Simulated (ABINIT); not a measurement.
# ZrS (Fm-3m) in ABINIT: convergence with nband

Aim: find how far nband must go before the results for ZrS settle, at PBEsol. This setting moves, with any that are tied to it; all else stays.

Everything below comes from runs of ABINIT 10.8.3 (patched build). Logs are shortened: lines on timing, memory, paths and dates and some standing lists are left out, and cuts for length are marked. The log counts tension as positive stress, the text compression.

**1. The structure**

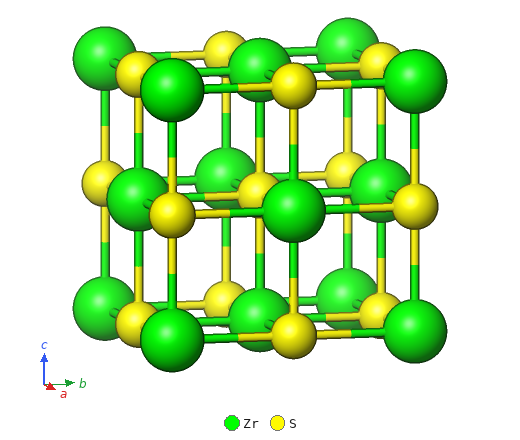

The structure, seen slightly off an axis (zirconium green, sulfur yellow).

**2. With nband 10**

Input file run.abi:

```
# Pseudopotentials
pp_dirpath "./"
pseudos "Zr.GGA_PBE-JTH.xml, S.GGA_PBE-JTH.xml"

# Structure
acell 3.7123106012 3.7123106012 3.7123106012 Angstrom
rprim
     0.0000000000     0.7071067812     0.7071067812
     0.7071067812     0.0000000000     0.7071067812
     0.7071067812     0.7071067812     0.0000000000
ntypat 2
znucl 40 16
natom 2
typat 1 2
xred
     0.0000000000     0.0000000000     0.0000000000
     0.5000000000     0.5000000000     0.5000000000

# Plane-wave basis
ecut 20.0
pawecutdg 40.0
pawxcdev 0

# k points
kptopt 1
ngkpt 9 9 9
nshiftk 1
shiftk 0.0 0.0 0.0

# Exchange and correlation
ixc -116133

# Bands and occupations
nband 10
occopt 3
tsmear 0.05 eV

# SCF cycle
nstep 100
tolvrs 1.0e-9

# Output
iomode 3
prtwf 0
prtden 0
prteig 0
prtebands 0
enunit 2
```

Potentials or basis: JTH PAW PBE v2.0.

Command:

```sh
abinit run.abi > log 2>&1
```

It took 2.5 min on 1 thread of Arm Neoverse V1, shared host; peak memory 0.11 GiB.

The run did not converge.

**3. With nband 11**

run.abi, as its differences from that of step 2:

```diff
@@ -33,3 +33,3 @@
 # Bands and occupations
-nband 10
+nband 11
 occopt 3
```

Potentials or basis: JTH PAW PBE v2.0.

Command:

```sh
abinit run.abi > log 2>&1
```

Run time: 2.6 min. Hardware: 1 thread of Arm Neoverse V1, shared host; peak memory 0.11 GiB.

The run did not converge.

**4. With nband 12**

run.abi, as its differences from that of step 3:

```diff
@@ -33,3 +33,3 @@
 # Bands and occupations
-nband 11
+nband 12
 occopt 3
```

Potentials or basis: JTH PAW PBE v2.0.

Command:

```sh
abinit run.abi > log 2>&1
```

run.abo:

```text
.Version 10.8.3 of ABINIT
 Symmetries : space group Fm -3 m (#225); Bravais cF (face-center cubic)
================================================================================
 Values of the parameters that define the memory need of the present run
     intxc =       0    ionmov =       0      iscf =      17    lmnmax =      18
     lnmax =       6     mgfft =      30  mpssoang =       3    mqgrid =    3001
     natom =       2  nloc_mem =       2    nspden =       1   nspinor =       1
    nsppol =       1      nsym =      48    n1xccc =       1    ntypat =       2
    occopt =       3   xclevel =       2
       mpw =        1053          nfft =       27000          nkpt =          35
 PAW method is used; the additional fine FFT grid is defined by:
   mgfftf=        40    nfftf =     64000
================================================================================
================================================================================

--------------------------------------------------------------------------------
------------- Echo of variables that govern the present computation ------------
--------------------------------------------------------------------------------
 -outvars: echo values of preprocessed input variables --------
            acell      7.0152503306E+00  7.0152503306E+00  7.0152503306E+00 Bohr
              amu      9.12240000E+01  3.20660000E+01
             ecut      2.00000000E+01 Hartree
           enunit           2
              ixc     -116133
         kptrlatt        9    0    0      0    9    0      0    0    9
          kptrlen      6.31372530E+01
            natom           2
            nband          12
            ngfft          30      30      30
          ngfftdg          40      40      40
             nkpt          35
            nstep         100
             nsym          48
           ntypat           2
           occopt           3
        pawecutdg      4.00000000E+01 Hartree
         pawxcdev           0
           prtden           0
        prtebands           0
           prteig           0
            prtwf           0
            rprim      0.0000000000E+00  7.0710678120E-01  7.0710678120E-01
                       7.0710678120E-01  0.0000000000E+00  7.0710678120E-01
                       7.0710678120E-01  7.0710678120E-01  0.0000000000E+00
          spgroup         225
           tolvrs      1.00000000E-09
           tsmear      1.83746611E-03 Hartree
            typat      1  2
           useylm           1
           xangst      0.0000000000E+00  0.0000000000E+00  0.0000000000E+00
                       2.6250000000E+00  2.6250000000E+00  2.6250000000E+00
            xcart      0.0000000000E+00  0.0000000000E+00  0.0000000000E+00
                       4.9605310806E+00  4.9605310806E+00  4.9605310806E+00
             xred      0.0000000000E+00  0.0000000000E+00  0.0000000000E+00
                       5.0000000000E-01  5.0000000000E-01  5.0000000000E-01
            znucl       40.00000   16.00000

================================================================================

 chkinp: Checking input parameters for consistency.
[... 119 lines left out ...]
    2       0.000000000000      0.000000000000      0.000000000000

 cartesian coordinates (angstrom) at end:
    1      0.00000000000000     0.00000000000000     0.00000000000000
    2      2.62500000002917     2.62500000002917     2.62500000002917

 cartesian forces (hartree/bohr) at end:
    1     -0.00000000000000    -0.00000000000000    -0.00000000000000
    2     -0.00000000000000    -0.00000000000000    -0.00000000000000
 frms,max,avg= 0.0000000E+00 0.0000000E+00   0.000E+00  0.000E+00  0.000E+00 h/b

 cartesian forces (eV/Angstrom) at end:
    1     -0.00000000000000    -0.00000000000000    -0.00000000000000
    2     -0.00000000000000    -0.00000000000000    -0.00000000000000
 frms,max,avg= 0.0000000E+00 0.0000000E+00   0.000E+00  0.000E+00  0.000E+00 e/A
 length scales=  7.015250330572  7.015250330572  7.015250330572 bohr
              =  3.712310601200  3.712310601200  3.712310601200 angstroms
 Fermi (or HOMO) energy (hartree) =   0.45152   Average Vxc (hartree)=  -0.42705
 Eigenvalues (hartree) for nkpt=  35  k points:
 kpt#   1, nband= 12, wtk=  0.00137, kpt=  0.0000  0.0000  0.0000 (reduced coord)
  -1.38056   -0.57163   -0.57163   -0.57163   -0.12794    0.32478    0.32478    0.32478
   0.40351    0.40351    0.40351    0.42822
      occupation numbers for kpt#   1
   2.00000    2.00000    2.00000    2.00000    2.00000    2.00000    2.00000    2.00000
   2.00000    2.00000    2.00000    1.99999
 prteigrs : prtvol=0 or 1, do not print more k-points.

 Fermi (or HOMO) energy (eV) =  12.28645   Average Vxc (eV)= -11.62051
 Eigenvalues (   eV  ) for nkpt=  35  k points:
 kpt#   1, nband= 12, wtk=  0.00137, kpt=  0.0000  0.0000  0.0000 (reduced coord)
 -37.56687  -15.55473  -15.55473  -15.55473   -3.48135    8.83758    8.83758    8.83758
  10.98010   10.98010   10.98014   11.65242
 prteigrs : prtvol=0 or 1, do not print more k-points.

--- !EnergyTerms
iteration_state     : {dtset: 1, }
comment             : Components of total free energy in Hartree
kinetic             :  1.66659963928576E+01
hartree             :  8.47619768344334E+00
xc                  : -1.04094925540647E+01
Ewald energy        : -4.95005823371954E+01
psp_core            :  1.38869258149698E+00
local_psp           : -3.75139641972519E+01
PAW spherical_terms :  1.29749343858929E+01
internal            : -5.79182180448212E+01
'-kT*entropy'       : -4.28908371163315E-04
total_energy        : -5.79186469531924E+01
total_energy_eV     : -1.57604667308793E+03
...

--- !EnergyTermsDC
iteration_state     : {dtset: 1, }
comment             : '"Double-counting" decomposition of free energy'
band_energy         : -4.13700256488675E+00
Ewald energy        : -4.95005823371954E+01
psp_core            :  1.38869258149698E+00
xc_dc               : -7.40205672361019E+00
PAW spherical_terms :  1.73273090545892E+00
internal            : -5.79182181387364E+01
'-kT*entropy'       : -4.28908371163315E-04
total_energy_dc     : -5.79186470471076E+01
total_energy_dc_eV  : -1.57604667564349E+03
...

--- !EnergyTermsWithPAWCore
iteration_state     : {dtset: 1, }
comment             : 'Components of total free energy, including PAW core contributions'
Total energy        : -3.99545209427719E+03
Total energy DC     : -3.99545209437111E+03
Total energy (eV)   : -1.08721790164690E+05
Total energy DC (eV): -1.08721790167246E+05
...

 Cartesian components of stress tensor (hartree/bohr^3)
  sigma(1 1)=  2.26053761E-04  sigma(3 2)=  0.00000000E+00
  sigma(2 2)=  2.26053761E-04  sigma(3 1)=  0.00000000E+00
  sigma(3 3)=  2.26053761E-04  sigma(2 1)=  0.00000000E+00

-Cartesian components of stress tensor (GPa)         [Pressure= -6.6507E+00 GPa]
- sigma(1 1)=  6.65073127E+00  sigma(3 2)=  0.00000000E+00
- sigma(2 2)=  6.65073127E+00  sigma(3 1)=  0.00000000E+00
- sigma(3 3)=  6.65073127E+00  sigma(2 1)=  0.00000000E+00

== END DATASET(S) ==============================================================
================================================================================

 -outvars: echo values of variables after computation  --------
            acell      7.0152503306E+00  7.0152503306E+00  7.0152503306E+00 Bohr
           etotal     -5.7918647047E+01
            fcart     -0.0000000000E+00 -0.0000000000E+00 -0.0000000000E+00
                      -0.0000000000E+00 -0.0000000000E+00 -0.0000000000E+00
            rprim      0.0000000000E+00  7.0710678120E-01  7.0710678120E-01
                       7.0710678120E-01  0.0000000000E+00  7.0710678120E-01
                       7.0710678120E-01  7.0710678120E-01  0.0000000000E+00
           strten      2.2605376107E-04  2.2605376107E-04  2.2605376107E-04
                       0.0000000000E+00  0.0000000000E+00  0.0000000000E+00
           xangst      0.0000000000E+00  0.0000000000E+00  0.0000000000E+00
                       2.6250000000E+00  2.6250000000E+00  2.6250000000E+00
             xred      0.0000000000E+00  0.0000000000E+00  0.0000000000E+00
                       5.0000000000E-01  5.0000000000E-01  5.0000000000E-01
 Calculation completed.
```

It took 19 s on 1 thread of Arm Neoverse V1, shared host; peak memory 0.11 GiB.

What came out:

```
Free energy                                           : -1576.0467 eV
Pressure                                              : -6.7 GPa
Band gap on the k mesh                                : none (metal or under the smearing width)
Valence electrons inside the program's atomic spheres : Zr 9.05; S 3.66
```

**5. With nband 13**

run.abi, as its differences from that of step 4:

```diff
@@ -33,3 +33,3 @@
 # Bands and occupations
-nband 12
+nband 13
 occopt 3
```

Command:

```sh
abinit run.abi > log 2>&1
```

Wall time 20 s (1 thread of Arm Neoverse V1, shared host); peak memory 0.11 GiB.

The run converged. Its results:

```yaml
Free_energy: -1576.0485 eV
Pressure: -6.7 GPa
Band_gap_on_the_k_mesh: none (metal or under the smearing width)
Valence_electrons_inside_the_program's_atomic_spheres: Zr 9.05; S 3.66
```

**6. With nband 14**

run.abi, as its differences from that of step 5:

```diff
@@ -33,3 +33,3 @@
 # Bands and occupations
-nband 13
+nband 14
 occopt 3
```

Potentials or basis: JTH PAW PBE v2.0.

Command:

```sh
abinit run.abi > log 2>&1
```

Wall time 22 s (1 thread of Arm Neoverse V1, shared host); peak memory 0.11 GiB.

It converged, with:

```yaml
Free_energy: -1576.0485 eV
Pressure: -6.7 GPa
Band_gap_on_the_k_mesh: none (metal or under the smearing width)
Valence_electrons_inside_the_program's_atomic_spheres: Zr 9.05; S 3.66
```

**7. With nband 17**

run.abi, as its differences from that of step 6:

```diff
@@ -33,3 +33,3 @@
 # Bands and occupations
-nband 14
+nband 17
 occopt 3
```

Command:

```sh
abinit run.abi > log 2>&1
```

Run time: 23 s. Hardware: 1 thread of Arm Neoverse V1, shared host; peak memory 0.11 GiB.

The run converged. Its results:

- Free energy: -1576.0485 eV
- Pressure: -6.7 GPa
- Band gap on the k mesh: none (metal or under the smearing width)
- Valence electrons inside the program's atomic spheres: Zr 9.05; S 3.66

**8. With nband 23**

run.abi, as its differences from that of step 7:

```diff
@@ -33,3 +33,3 @@
 # Bands and occupations
-nband 17
+nband 23
 occopt 3
```

Command:

```sh
abinit run.abi > log 2>&1
```

It took 30 s on 1 thread of Arm Neoverse V1, shared host; peak memory 0.12 GiB.

It converged, with:

```
Free energy                                           : -1576.0485 eV
Pressure                                              : -6.7 GPa
Band gap on the k mesh                                : none (metal or under the smearing width)
Valence electrons inside the program's atomic spheres : Zr 9.05; S 3.66
```

**9. The series at a glance**

```
nband  energy less the tightest run, at zero smearing (meV/atom)  SCF cycles  CPU time (s)  peak memory (GiB)
   10                                              not converged           -             -                  -
   11                                              not converged           -             -                  -
   12                                                       0.84           9            18               0.11
   13                                                       0.00           9            20               0.11
   14                                                       0.00          10            22               0.11
   17                                                       0.00           9            23               0.11
   23                                                       0.00           9            30               0.12
```

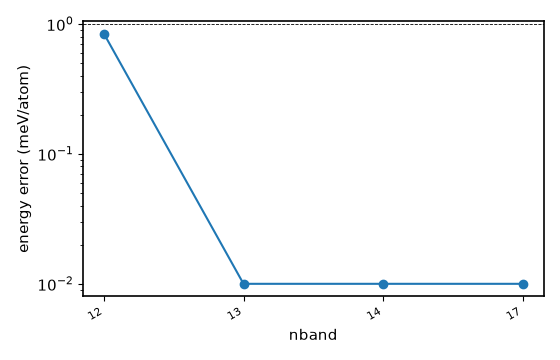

Size of the energy error against the tightest run, which is left out; errors under 0.01 meV/atom are drawn at 0.01, and the dashed line marks 1 meV/atom.

Against the tightest run, the energy stays within 1 meV/atom from 12 on. The tightest run that finished is the yardstick and may itself not be fully converged.

Caveats: the PAW data sets were made with another functional, which shifts forces and pressure a little.
